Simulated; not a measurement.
Run report: SnO, single-point calculation (part 2 of 2)

Continued. System: SnO (slab, 8 atoms in the cell). Method: DFT PBE+D3(BJ), scalar-relativistic, plane waves, PAW, PAW set soft_1, no spin polarisation; cutoff 420 eV, 7×7×1 k-mesh, Gaussian smearing of 0.05 eV. The structure derives from an entry of the Crystallography Open Database.

**Output, continued**
```
--- Per-component energies (eV) ---
  E_band       = -991.578574
  E_kinetic    = 1341.597946
  E_local      = -43085.467123  (includes V_loc(G=0)·N_el)
  E_nonlocal   = 789.963171
  E_hartree    = 21054.470126
  E_xc         = -787.994932
  E_vxc        = -683.304211  (∫ρ·V_xc dr)
  E_paw        = -18126.250483  (= ΣΔE_a)
  E_vpaw       = -1463.312955  (= ΣTr[D̂ρ^β])
  E_aug_tail   = 0.004188  (compensation charges beyond the density's cutoff)
  E_efield     = 0.000000  (sawtooth field / dipole correction)
  E_vefield    = 0.000000  (∫n·V_field dr)
  E_ewald      = 12446.756485
  E_disp       = -1.272105  (pairwise vdW)
  E_smearing   = -0.000000  (= −TS)
  E_closure    = -0.000000  (closes the sum)
  Σ components = -26368.192727   (vs F -26368.192727, Δ=0.00e0)
--- Forces (eV/Å), atoms counted from 1 ---
  atom   1  Sn    -0.00337875    -0.00000027     0.02553900
  atom   2  O     -0.01985019    -0.00000158     0.01781543
  atom   3  O      0.00661948     0.00000053     0.01737070
  atom   4  Sn    -0.01392478    -0.00000111     0.09178856
  atom   5  Sn     0.01394515     0.00000111    -0.09180980
  atom   6  O     -0.00664029    -0.00000053    -0.01737066
  atom   7  O      0.01983028     0.00000158    -0.01781535
  atom   8  Sn     0.00339940     0.00000027    -0.02551799
  max |Σ_I F_I| component: 3.14e-7 eV/Å
--- Band table (eV; the first three rows and the last of 16) ---
  k-point 0: bands = ["-19.8319", "-19.8317", "-19.4729", "-19.4727", "-19.4297", "-19.4297", "-19.4290", "-19.4287", "-19.4196", "-19.4195", "-19.3873", "-19.3872", "-19.3833", "-19.3829", "-19.3542", "-19.3538", "-19.3481", "-19.3480", "-19.3474", "-19.3471", "-17.8951", "-17.8941", "-15.3966", "-15.3965", "-6.2186", "-6.0816", "-3.8951", "-3.8944", "-3.8914", "-3.8907", "-3.2174", "-2.7406", "-1.3148", "-1.3126", "-0.9083", "-0.9080", "-0.9069", "-0.9066", "0.3747", "1.0540", "3.6203", "3.9267", "3.9410", "5.0540", "5.9089", "6.2110", "6.2564", "6.3619"]
  k-point 1: bands = ["-19.8225", "-19.8223", "-19.4730", "-19.4727", "-19.4322", "-19.4319", "-19.4290", "-19.4283", "-19.4238", "-19.4238", "-19.4136", "-19.4132", "-19.3846", "-19.3845", "-19.3767", "-19.3766", "-19.3484", "-19.3480", "-19.3396", "-19.3394", "-17.7332", "-17.7321", "-15.4920", "-15.4919", "-6.1589", "-6.0397", "-3.8964", "-3.8843", "-3.7675", "-3.7647", "-3.3952", "-3.0846", "-1.5499", "-1.5240", "-1.0848", "-1.0838", "-0.9617", "-0.7841", "0.4362", "1.0704", "4.1004", "4.3317", "4.3494", "5.1590", "5.7001", "5.7345", "6.1699", "6.4382"]
  k-point 2: bands = ["-19.7963", "-19.7962", "-19.5646", "-19.5642", "-19.4379", "-19.4378", "-19.4330", "-19.4329", "-19.4282", "-19.4280", "-19.4254", "-19.4253", "-19.3772", "-19.3768", "-19.3600", "-19.3597", "-19.3511", "-19.3509", "-19.3356", "-19.3356", "-17.3225", "-17.3215", "-15.7790", "-15.7787", "-5.9652", "-5.8880", "-4.0536", "-3.9541", "-3.7391", "-3.7029", "-3.4031", "-3.4009", "-1.9459", "-1.9382", "-1.5587", "-1.5581", "-0.8826", "-0.4855", "0.5226", "0.9604", "4.2527", "4.6697", "4.7483", "4.8387", "5.3357", "5.7220", "6.3595", "6.5401"]
  k-point 15: bands = ["-19.7670", "-19.7662", "-19.7528", "-19.7519", "-19.4396", "-19.4395", "-19.4384", "-19.4382", "-19.4074", "-19.4072", "-19.4056", "-19.4056", "-19.3445", "-19.3432", "-19.3416", "-19.3403", "-19.3288", "-19.3288", "-19.3256", "-19.3256", "-16.3464", "-16.3454", "-16.2166", "-16.2157", "-6.6505", "-6.6471", "-6.5192", "-6.5137", "-3.2753", "-3.2360", "-3.0389", "-3.0148", "-0.5233", "-0.5198", "-0.2894", "-0.2893", "-0.1031", "-0.0107", "0.1375", "0.2187", "3.5710", "3.7702", "3.9827", "4.2958", "5.5459", "5.6715", "6.1311", "6.5099"]
```

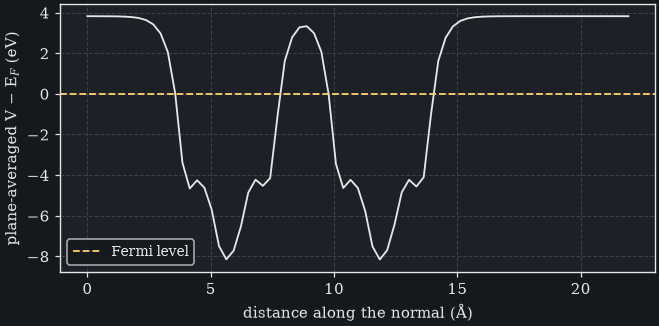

**Figure 1.** Plane average of the electrostatic potential energy of an electron across the cell, from the Fermi level. The vacuum level lies 3.82 eV above the Fermi level.

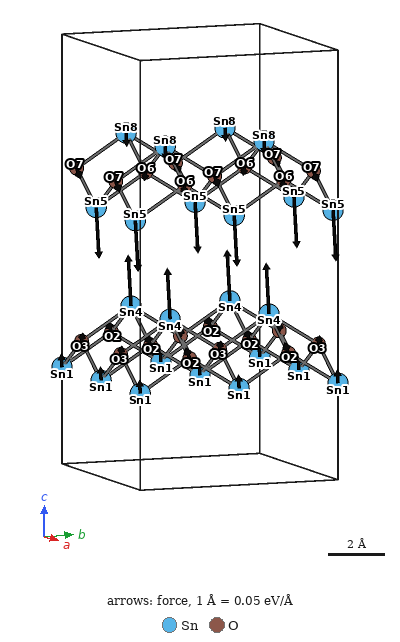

**Figure 2.** Forces on the atoms as black arrows (ball-and-stick view of the 2 × 2 repeat of the cell, with the vacuum cut short, seen slightly off an axis; atoms are numbered from 1 in the order of the input). The largest act on Sn4, Sn5 (0.09 eV/Å). The geometry is not a stationary point of this energy.

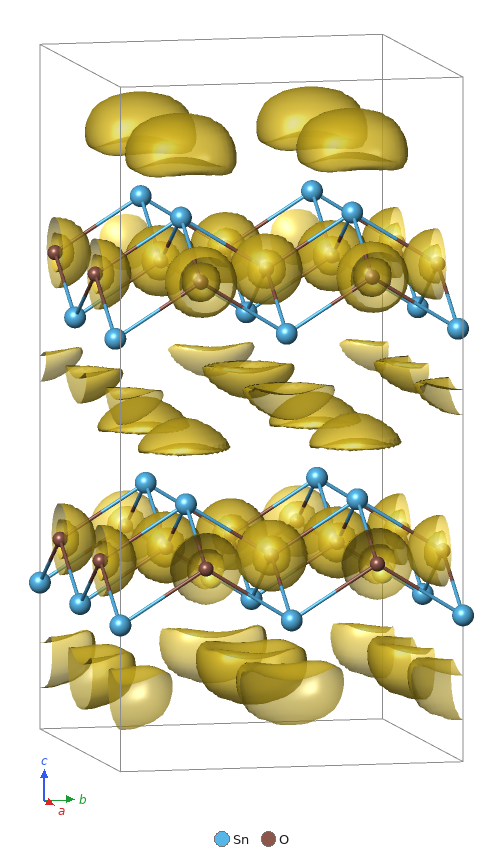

**Figure 3.** Isosurface of the electron localisation function at 0.75 (yellow), seen slightly off an axis. Core shells and regions of very low density are left out. Sticks mark near contacts. Values along some short contacts: Sn–O (2.25 Å): the ELF is about 0.20 at the midpoint. In a PAW calculation such maps are meaningful between the atoms, not at the nuclei.

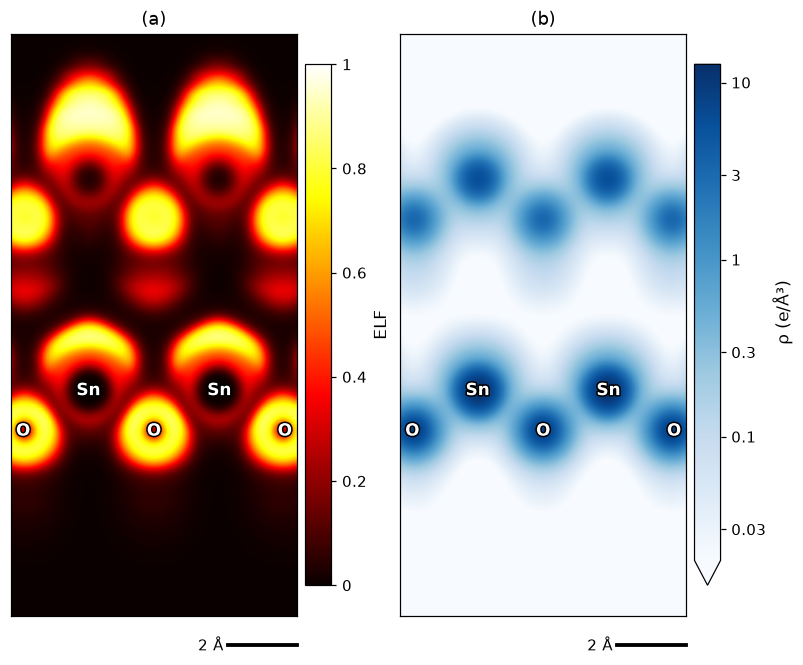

**Figure 4.** (a) ELF; (b) valence electron density on the (100) plane of the calculation cell, a cut from vacuum to vacuum. Sn–O (2.25 Å): ρ at the midpoint is about 0.44 e/Å³; the ELF is about 0.20 at the midpoint. The density dies away to nearly zero in the vacuum.

This output came from the following input.

**Input file**
```yaml
crystal:
  lattice:
    - [3.820152616, 0.0002954389, 0.0]
    - [-0.0003145156, 3.8201526145, 0.0]
    - [0.0, 0.0, 22.2260756252]
  atoms:
    - { symbol: Sn, position: [0.9999453016, 0.9999453016, 0.202464892] }
    - { symbol: O, position: [0.9999461184, 0.4999461184, 0.2556240248] }
    - { symbol: O, position: [0.4999461184, 0.9999461184, 0.2556240248] }
    - { symbol: Sn, position: [0.4999453016, 0.4999453016, 0.3087831576] }
    - { symbol: Sn, position: [0.8749453016, 0.9999453016, 0.4820031207] }
    - { symbol: O, position: [0.8749461184, 0.4999461184, 0.5351622535] }
    - { symbol: O, position: [0.3749461184, 0.9999461184, 0.5351622535] }
    - { symbol: Sn, position: [0.3749453016, 0.4999453016, 0.5883213864] }
basis:
  ecutwfc: 420
kpoints:
  mp_grid: { grid: [7, 7, 1] }
hamiltonian:
  xc: pbe
  pseudopotentials: { kind: paw, paw: { folder: soft_1 } }
  dispersion: d3bj
scf:
  occupations: { method: gaussian, width: 0.05 }
output:
  forces: true
  eigenvalues: true
  write_density: true
  write_potential: true
  elf: true
  volumetric_format: npy
efield:
  axis: 3
  dipole_correction: true
  ramp_width: 0.04
```

Launched with:
```bash
dft run input.yaml --threads 2 --pin off --max-ram 6144MiB --backend cpu --events-out ev --progress --plain --runs-dir out
```

**Summary**

| quantity | value |
| --- | --- |
| outcome | converged |
| electrons treated | 80 |
| free energy | −26368.1927 eV |
| vacuum level above the Fermi level, top face | 3.82 eV |
| vacuum level above the Fermi level, bottom face | 3.82 eV |
| Fermi energy | 2.322 eV |
| gap on the k-point mesh | 2.50 eV |
| vacuum level above the Fermi level (upper face) | 3.82 eV |
| largest force (length of the vector) | 0.093 eV/Å |
| hardware | 2 threads of Arm Neoverse V1, 24 GiB of memory available, shared host |
| wall time | 21 s (CPU time 40 s) |
| peak memory | 0.58 GiB |

The program warns: the structure was made exactly symmetric; the exchange-correlation potential is rough where the density is thin.
